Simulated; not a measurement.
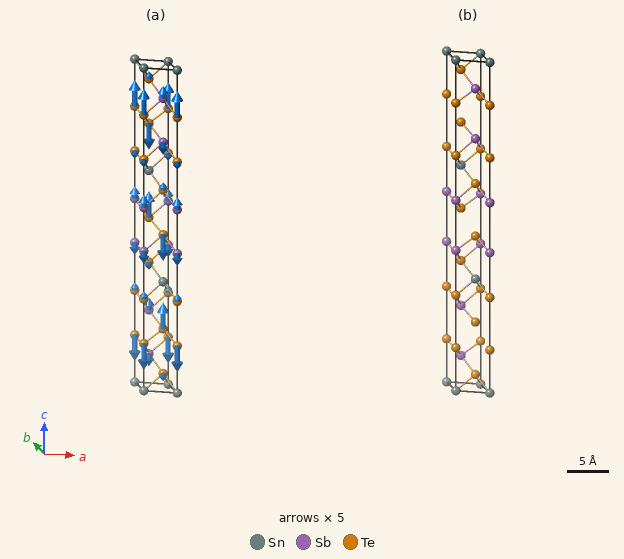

The structure of a crystal of SnSb2Te4 (set up in R-3m) (coarse preliminary run) before (left) and after (right) a relaxation, at one scale. The blue arrows give the displacements (the part carried along by the change of the cell is left out), magnified 5 times.

Style: ball-and-stick. Shown: the conventional cell (3 times the calculation's cell), slightly off an axis. Lengths and directions refer to the drawn axes.

These are results of DFT PBE, scalar-relativistic, plane waves, PAW, not measurements.

The input:
```yaml
crystal:
  lattice:
    - [2.15500015, 1.24418992, 13.89999962]
    - [-2.15500015, 1.24418992, 13.89999962]
    - [0.0, -2.48837983, 13.89999962]
  atoms:
    - { symbol: Sn, position: [0.0, 0.0, 0.0] }
    - { symbol: Sb, position: [0.43200001, 0.43200001, 0.43200001] }
    - { symbol: Sb, position: [0.56799999, 0.56799999, 0.56799999] }
    - { symbol: Te, position: [0.146, 0.146, 0.146] }
    - { symbol: Te, position: [0.854, 0.854, 0.854] }
    - { symbol: Te, position: [0.28400001, 0.28400001, 0.28400001] }
    - { symbol: Te, position: [0.71599999, 0.71599999, 0.71599999] }
basis:
  ecutwfc: 420
kpoints:
  mp_grid: { grid: [6, 6, 6] }
hamiltonian:
  xc: pbe
scf:
  occupations: { method: gaussian, width: 0.1 }
  lower_state_search: "off"
output:
  forces: true
  stress: true
  eigenvalues: true
relax:
  adjacent_minimum: "off"
  f_tol: 0.04
  max_steps: 70
  cell: { stress_tol: 0.4 }
```

Command:
```bash
dft run input.yaml --threads 1 --pin off --max-ram 2560MiB --backend cpu --events-out ev --progress --plain --runs-dir out
```

> What changed between the two?

The largest moves relative to the cell, 0.68 Å, are those of Te4 and Te5. Te5 goes along +c. Largest moves by element: Te 0.68 Å, Sb 0.32 Å. Sn stays in place. Cell: a = b 4.310 → 4.384 Å (+1.7 %), c 41.700 → 42.727 Å (+2.5 %). Volume +6.0 %. Some distances before and after: Te4–Te5 3.027 → 4.029 Å, Sb2–Te4 3.176 → 3.029 Å, Sn1–Te6 3.229 → 3.170 Å, Sb2–Te7 3.229 → 3.216 Å. Bonds break, among them: Te4–Te5 (3.03 → 4.03 Å). Bond angles that change, for instance: Sb2–Te4–Sb2 85.5° → 92.7°, Te4–Sb2–Te4 85.5° → 92.7°, Te4–Sb2–Te7 95.4° → 90.6°. The space group stays R-3m (No. 166). The energy falls by 140 meV per atom in 6 accepted moves (7 points after the start). Largest force component: 2.3 eV/Å at the start, 0.014 eV/Å at the end. Pressure: 0.48 GPa at the start and 0.02 GPa at the end. At 1 point the geometry stayed and the basis and grid were re-selected for the new cell (energy shift of 0.3 meV per atom at most each time).

A run of the PBE cell relaxation behind this (7 atoms in its input) took 5.6 min of wall time on one thread of Intel Xeon Platinum 8259CL (Skylake/Cascade Lake), with a peak memory of 0.77 GiB. The host was shared, and the program was a development build.
